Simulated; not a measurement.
**VB15N16 (cell with a defect): density, localisation and related maps**

Input

```
crystal:
  lattice:
    - [-5.0122276282, 2.8938109704, 3.2948837601]
    - [0.0, -5.7876219408, 3.29488376]
    - [5.0122276282, 2.8938109704, 3.2948837601]
  atoms:
    - { symbol: V, position: [0.2388299275, 0.7461284037, 1.0057622059], spin: 2.0 }
    - { symbol: B, position: [0.4996975441, 0.4996975441, 0.9996975441] }
    - { symbol: B, position: [0.7496975441, 0.2496975441, 0.9996975441] }
    - { symbol: B, position: [0.9996975441, 0.7496975441, 0.2496975441] }
    - { symbol: B, position: [0.9996975441, 0.9996975441, 0.9996975441] }
    - { symbol: B, position: [0.2496975441, 0.4996975441, 0.2496975441] }
    - { symbol: B, position: [0.4996975441, 0.2496975441, 0.2496975441] }
    - { symbol: B, position: [0.7496975441, 0.7496975441, 0.4996975441] }
    - { symbol: B, position: [0.7496975441, 0.9996975441, 0.2496975441] }
    - { symbol: B, position: [0.9996975441, 0.4996975441, 0.4996975441] }
    - { symbol: B, position: [0.2496975441, 0.2496975441, 0.4996975441] }
    - { symbol: B, position: [0.4996975441, 0.7496975441, 0.7496975441] }
    - { symbol: B, position: [0.4996975441, 0.9996975441, 0.4996975441] }
    - { symbol: B, position: [0.7496975441, 0.4996975441, 0.7496975441] }
    - { symbol: B, position: [0.9996975441, 0.2496975441, 0.7496975441] }
    - { symbol: B, position: [0.2496975441, 0.9996975441, 0.7496975441] }
    - { symbol: "N", position: [0.5827354559, 0.0827354559, 0.3327354559] }
    - { symbol: "N", position: [0.8327354559, 0.8327354559, 0.3327354559] }
    - { symbol: "N", position: [0.0827354559, 0.5827354559, 0.3327354559] }
    - { symbol: "N", position: [0.3327354559, 0.0827354559, 0.5827354559] }
    - { symbol: "N", position: [0.3327354559, 0.3327354559, 0.3327354559] }
    - { symbol: "N", position: [0.5827354559, 0.8327354559, 0.5827354559] }
    - { symbol: "N", position: [0.8327354559, 0.5827354559, 0.5827354559] }
    - { symbol: "N", position: [0.0827354559, 0.0827354559, 0.8327354559] }
    - { symbol: "N", position: [0.0827354559, 0.3327354559, 0.5827354559] }
    - { symbol: "N", position: [0.344734604, 0.8261145436, 0.8272191501] }
    - { symbol: "N", position: [0.5827354559, 0.5827354559, 0.8327354559] }
    - { symbol: "N", position: [0.8327354559, 0.0827354559, 0.0827354559] }
    - { symbol: "N", position: [0.8327354559, 0.3327354559, 0.8327354559] }
    - { symbol: "N", position: [0.0880067786, 0.851931687, 0.0864238698] }
    - { symbol: "N", position: [0.3286929278, 0.5778926266, 0.0859216135] }
    - { symbol: "N", position: [0.5827354559, 0.3327354559, 0.0827354559] }
  host:
    lattice:
      - [1.253056907, 0.7234527426, 3.2948837601]
      - [-1.253056907, 0.7234527426, 3.2948837601]
      - [0.0, -1.4469054852, 3.29488376]
    atoms:
      - { symbol: B, position: [0.9996975441, 0.9996975441, 0.9996975441] }
      - { symbol: "N", position: [0.3327354559, 0.3327354559, 0.3327354559] }
basis:
  ecutwfc: 420
  xc_grid: 2
kpoints:
  mp_grid: { grid: [2, 2, 2], shift: [0.5, 0.5, 0.5] }
hamiltonian:
  xc: pbe
  dispersion: d3bj
scf:
  occupations: { method: gaussian, width: 0.01 }
output:
  forces: true
  stress: false
  eigenvalues: true
  populations: true
  charged_corrections:
    defect_position: [0.24969754, 0.74969754, 0.99969754]
    epsilon: [[6.5997, 0.0, 0.0], [0.0, 6.5997, 0.0], [0.0, 0.0, 3.0904]]
  write_density: true
  write_potential: true
  elf: true
  volumetric_format: npy
magnetization:
  spin_polarized: true
relax:
  adjacent_minimum: "off"
  f_tol: 0.025
  max_steps: 45
```

Run with:

```sh
dft run input.yaml --threads 4 --pin off --max-ram 10240MiB --backend cpu --events-out ev --progress --plain --runs-dir out
```

The fields are those of the run's last geometry, not of the input's.

Spin-polarised.

Theory: DFT PBE+D3(BJ), scalar-relativistic, plane waves, PAW.

Core electrons are frozen (PAW), and the valence fields are smoothed inside the atomic spheres.

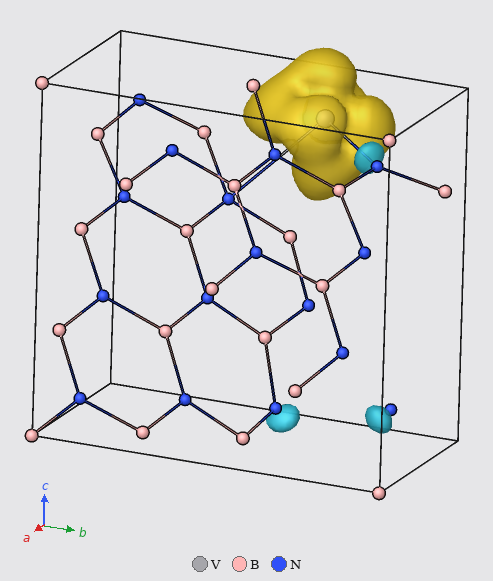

Figure 1. Isosurfaces of the magnetisation density (up minus down) at +0.04 (yellow) and −0.04 e/Å³ (cyan), seen slightly off an axis. Sticks mark near contacts.

Which atoms carry the moments, and with what signs?

The spin density sits on V: +1.2 μB in one cell of 32 atoms: a single local moment. The cell of the calculation (32 atoms) carries 2.0 μB of net spin moment.

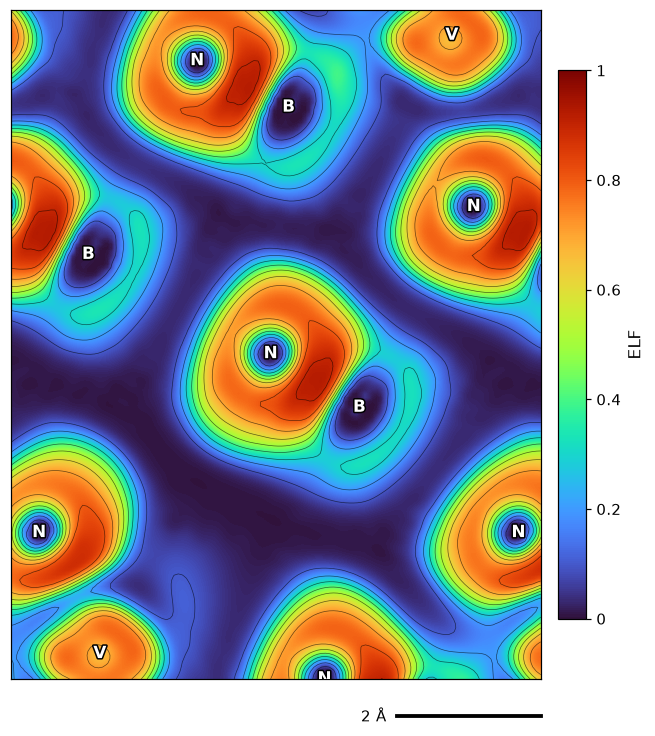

Figure 2. ELF on the (11̄0) plane of the calculation cell.

Read the bonding off the picture.

The section cuts through V, B and N sites. B–N (1.43 Å): the ELF peaks at about 0.90 between the atoms, as expected for a shared but strongly polarised pair. V–N (1.88 Å): the ELF peaks at about 0.85 in the valence shell of N, 0.6 Å from its nucleus, and is about 0.35 at the midpoint. B–N (1.44 Å): the ELF peaks at about 0.90 between the atoms (a polar covalent bond). The features right at V lie inside the PAW spheres, where the map follows smoothed inner orbitals and isn't to be read closely.

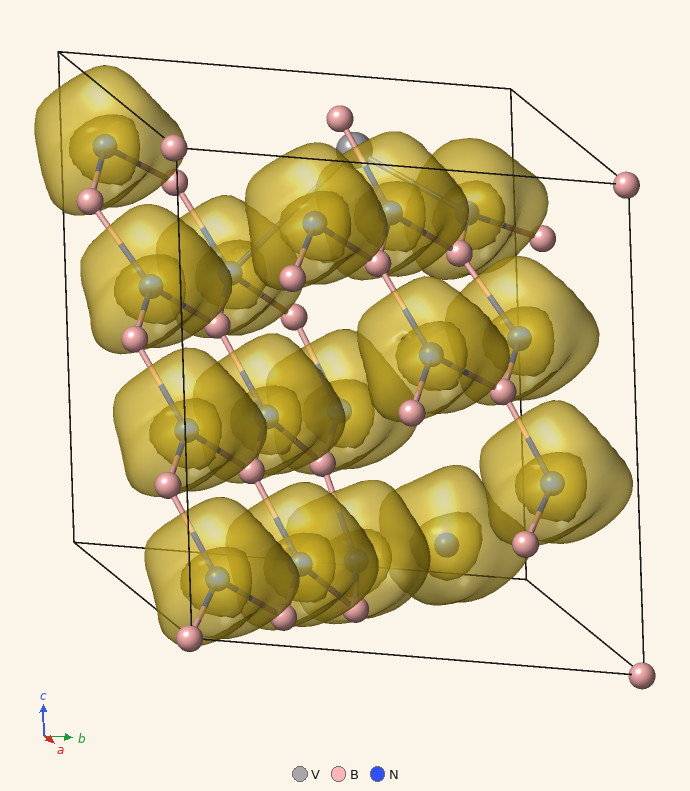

Figure 3. Isosurface of the electron localisation function at 0.7 (yellow), seen slightly off an axis. Only the valence region is drawn (cores and ρ < 0.01 e/Å³ removed). Sticks mark near contacts.

What do the ELF domains correspond to?

The surface consists of 16 regions on N in which the atom's valence shell and bonds are merged, counted in one cell of 32 atoms. Any copies at cell faces, edges or corners count once.


B–N (1.41 Å): the ELF peaks at about 0.90 between the atoms; a short, strongly polar bond.

Does the calculation make it a metal, or give it a gap?

It is gapped, with a Kohn–Sham gap of 0.80 eV on the k-point mesh (the band edges may lie off the mesh, which would make the gap smaller).

Timing: the PBE+D3(BJ) relaxation behind this (32 atoms in its input) took 2.2 min (wall time) on 4 threads of Intel Xeon Platinum 8259CL (Skylake/Cascade Lake), with a peak memory of 1 GiB. The machine was shared, so the time is rough. The program was a development build.
